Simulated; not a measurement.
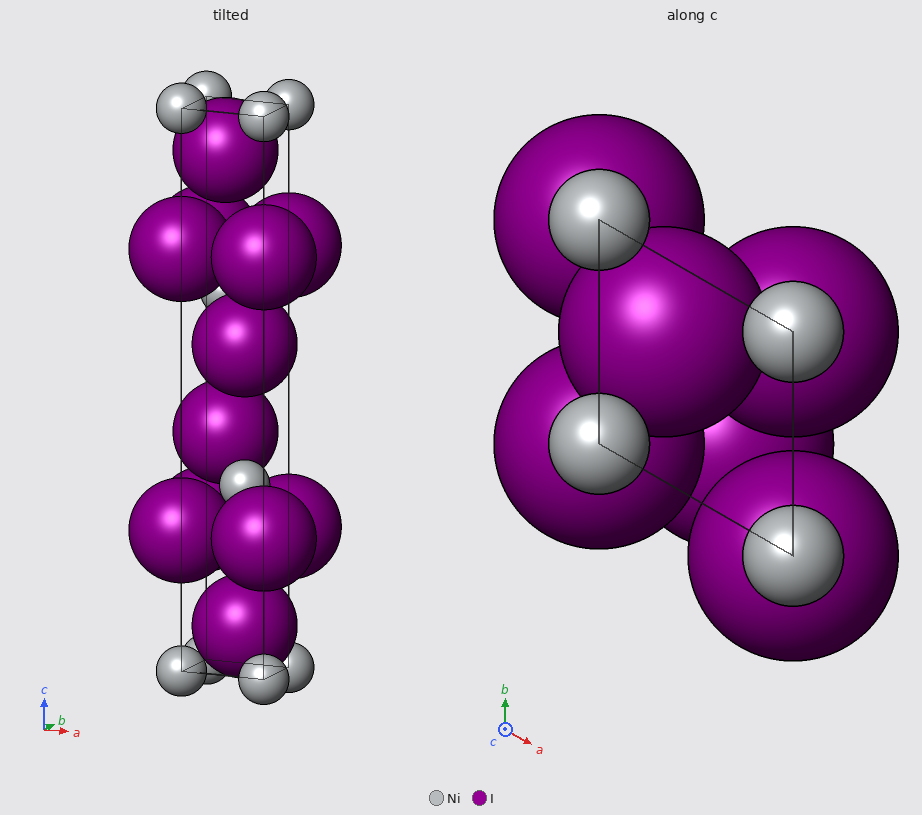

Structure drawing (space-filling), viewed slightly off an axis and along the c axis. The conventional unit cell is drawn as a box.

NiI₂, cadmium chloride (CdCl₂) type, space group R-3m (No. 166), a = 3.895 Å, b = 3.895 Å, c = 19.630 Å, α = 90.00°, β = 90.00°, γ = 120.00°. Provenance: a structure as deposited in the Crystallography Open Database. Earlier steps of the study, as a rule a relaxation of our own, may have changed the cell and positions, so they can lie some per cent off the listed ones. A calculation with the program used it as input.

This one geometry was computed with an electronic-structure code (DFT, plane waves, PAW) at three levels of theory: LDA+U (U_eff = 7.20 eV on Ni d), LDA+U (U_eff = 4.20 eV on Ni d) and PBE+U (U_eff = 6.20 eV on Ni d).

### Which level gives the highest pressure at this volume, and what does that say about its equilibrium volume?

Highest: PBE+U (U_eff = 6.20 eV on Ni d) (2.0 GPa), which points to the largest equilibrium volume. Lowest, with the smallest volume: LDA+U (U_eff = 4.20 eV on Ni d) (-4.0 GPa). Levels within 0.5 GPa of each other can't be told apart.

### How does the band gap change with the level of theory?

LDA+U (U_eff = 4.20 eV on Ni d): a gap of 0.32 eV on the k-mesh; LDA+U (U_eff = 7.20 eV on Ni d): a gap of 0.82 eV on the k-mesh; PBE+U (U_eff = 6.20 eV on Ni d): a gap of 1.08 eV on the k-mesh.

### Collect the results in a table.

| level | cutoff (eV) | k-mesh of the run's cell | gap (eV) | pressure (GPa) | absolute moment (μB/atom) |
| --- | --- | --- | --- | --- | --- |
| LDA+U (U_eff = 7.20 eV on Ni d) | 420 | 8×8×8 | 0.82 | -2.9 | 0.67 |
| LDA+U (U_eff = 4.20 eV on Ni d) | 420 | 8×8×8 | 0.32 | -4.0 | 0.68 |
| PBE+U (U_eff = 6.20 eV on Ni d) | 420 | 8×8×8 | 1.08 | 2.0 | 0.68 |

Gaps are taken on the k-mesh, the band path or extra points of each run.

Wall time of the runs with 3 atoms in the input: PBE+U single point, 5.5 s; LDA+U single point (2 runs), 6.4 to 7 s each. They ran on 4 threads of Arm Neoverse V1 or Arm Neoverse V2. Launch command: `dft run input.yaml --threads 4 --pin off --max-ram 9216MiB --backend cpu --events-out ev --progress --plain --runs-dir out`. This isn't a like-for-like benchmark. The hosts were shared, so the times are rough. The program was a development build.
